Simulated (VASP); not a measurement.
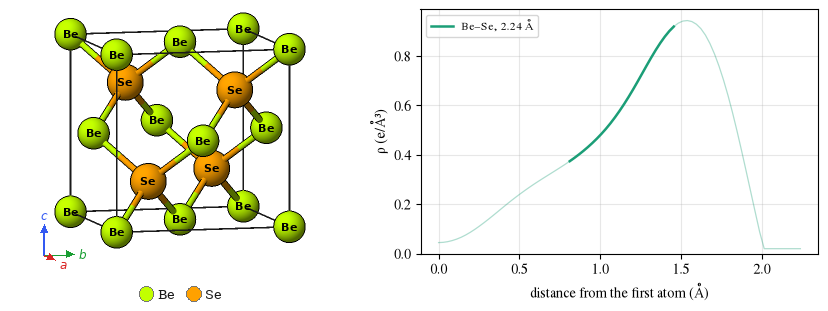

*BeSe. Valence pseudo-density along straight lines between neighbouring atoms. Thin, pale parts lie inside the atomic spheres. The structure is drawn too.*

Space group F-43m; a cell that goes back to a database of computed crystals (as listed there, or changed since), not necessarily the ambient phase.

Theory: Kohn-Sham DFT of a periodic cell, PBE, spin-orbit coupling, VASP PAW PBE potentials, recommended (VASP 6.6.1).

In a PAW calculation such maps are meaningful between the atoms, not at the nuclei.

What can be read from the curves?

Be–Se (2.24 Å): ρ is about 0.58 e/Å³ halfway.

Timing: the PBE single point with spin-orbit coupling behind this (2 atoms in its input) needed 38 s of wall time on one MPI rank of Intel Xeon Platinum 8488C (Sapphire Rapids). The host was shared with other jobs, which can slow a run.
